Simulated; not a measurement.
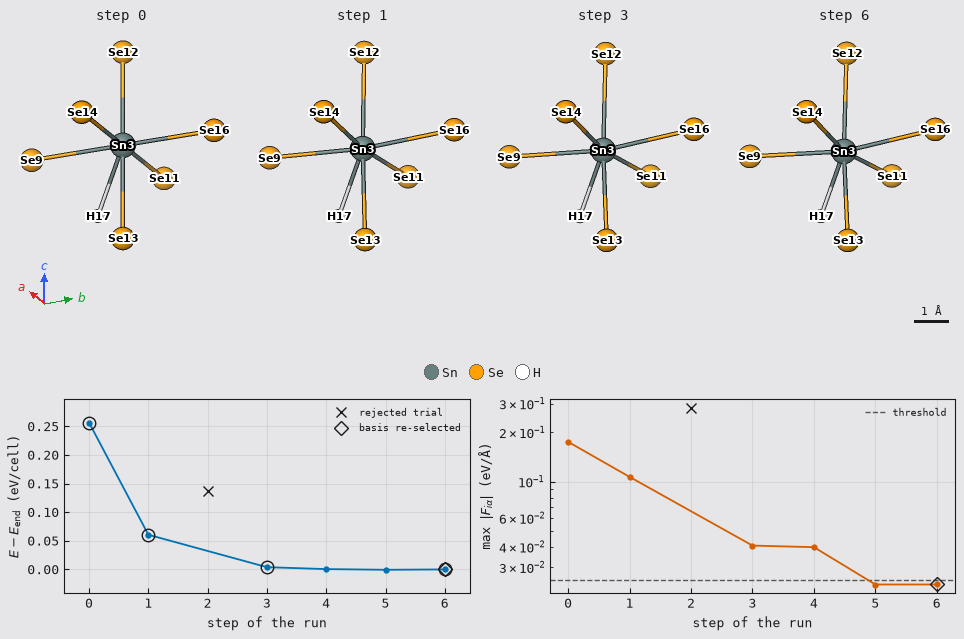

Frames of a relaxation of solid Sn₈HSe₈ (set up in F-43m), marked on the history of the run. A ball-and-stick model of the atoms within 4.2 Å of the atom that moves most (axes of the conventional cell (4 times the calculation's cell) (origin shifted)), seen from a free direction. Lengths and directions refer to the drawn axes.

Case: 1 H put on empty site 1 of 8 host cells, relaxed.

These are results of DFT PBE+D3(BJ), scalar-relativistic, plane waves, PAW, not measurements.

The input:
```yaml
crystal:
  lattice:
    - [0.0, 5.9734234174, 5.9734234174]
    - [5.9734234174, 0.0, 5.9734234174]
    - [5.9734234174, 5.9734234174, 0.0]
  atoms:
    - { symbol: Sn, position: [0.0, 0.5, 0.5] }
    - { symbol: Sn, position: [0.0, 0.5, 0.0] }
    - { symbol: Sn, position: [0.0, 0.0, 0.5] }
    - { symbol: Sn, position: [0.0, 0.0, 0.0] }
    - { symbol: Sn, position: [0.5, 0.5, 0.5] }
    - { symbol: Sn, position: [0.5, 0.5, 0.0] }
    - { symbol: Sn, position: [0.5, 0.0, 0.5] }
    - { symbol: Sn, position: [0.5, 0.0, 0.0] }
    - { symbol: Se, position: [0.25, 0.25, 0.25] }
    - { symbol: Se, position: [0.25, 0.25, 0.75] }
    - { symbol: Se, position: [0.25, 0.75, 0.25] }
    - { symbol: Se, position: [0.25, 0.75, 0.75] }
    - { symbol: Se, position: [0.75, 0.25, 0.25] }
    - { symbol: Se, position: [0.75, 0.25, 0.75] }
    - { symbol: Se, position: [0.75, 0.75, 0.25] }
    - { symbol: Se, position: [0.75, 0.75, 0.75] }
    - { symbol: H, position: [0.125, 0.125, 0.125] }
basis:
  ecutwfc: 420
kpoints:
  mp_grid: { grid: [4, 4, 4] }
hamiltonian:
  xc: pbe
  dispersion: d3bj
scf:
  occupations: { method: gaussian, width: 0.1 }
output:
  forces: true
  stress: true
  eigenvalues: true
relax:
  adjacent_minimum: "off"
  f_tol: 0.025
  max_steps: 70
  cell: { stress_tol: 0.12 }
```

Run as
```bash
dft run input.yaml --threads 2 --pin off --max-ram 5120MiB --backend cpu --events-out ev --progress --plain --runs-dir out
```

Q: What happens along the run?

A: The largest moves relative to the cell, 0.21 Å, are those of Sn2, Sn3, Sn4 and Sn8. Sn3 goes along [−1 −1 −1]. Largest moves by element: Sn 0.21 Å, Se 0.20 Å. H stays in place. Cell: a = b = c 11.947 → 11.918 Å (−0.2 %). Volume −0.7 %. Some distances before and after: Sn3–H17 2.587 → 2.375 Å, Sn3–Se12 2.987 → 3.068 Å, Sn3–Se11 2.987 → 2.993 Å. Bond angles that change, for instance: Se9–Sn3–Se16 180.0° → 169.5°, Se9–Sn3–Se11 90.0° → 98.5°, Se12–Sn3–Se14 90.0° → 84.0°. The space group stays F-43m (No. 216). After 4 accepted moves (6 points after the start) the energy has fallen by 0.256 eV per cell of the calculation. Largest force component: 0.18 eV/Å at the start, 0.024 eV/Å at the end. Pressure: −0.02 GPa at the start and 0.04 GPa at the end. The line search rejected the trial step at point 2 of the run, counted from 0. At 1 point the geometry stayed and the basis and grid were re-selected for the new cell (energy shift of 0.6 meV per cell of the calculation at most each time). Cost: 5.1 min on 2 threads of Intel(R) Xeon(R) Processor @ 2.50GHz (Skylake/Cascade Lake), on a shared host, peak memory 1.2 GiB. Energy changes below include the shifts from bases selected anew. From step 0 to 1: Sn and Se atoms move most (0.12 Å), energy −0.196 eV per cell of the calculation. From step 1 to 3: Sn atoms move most (0.07 Å), volume −0.8 %, energy −56.6 meV per cell of the calculation. From step 3 to 6: Sn atoms move most (0.04 Å), volume +0.1 %, energy −3.9 meV per cell of the calculation.

```csv
step,"E − E(0), meV/atom","largest force component, eV/Å","pressure, GPa","volume, Å³/atom",note
0,0.00,0.1753,-0.02,25.076,
1,-11.52,0.1070,-0.20,25.060,
2,-6.99,0.2827,-0.14,24.847,rejected
3,-14.86,0.0407,0.08,24.867,
4,-15.05,0.0398,0.09,24.871,
5,-15.13,0.0235,0.04,24.893,
6,-15.09,0.0235,0.04,24.893,"same geometry, new basis"
```
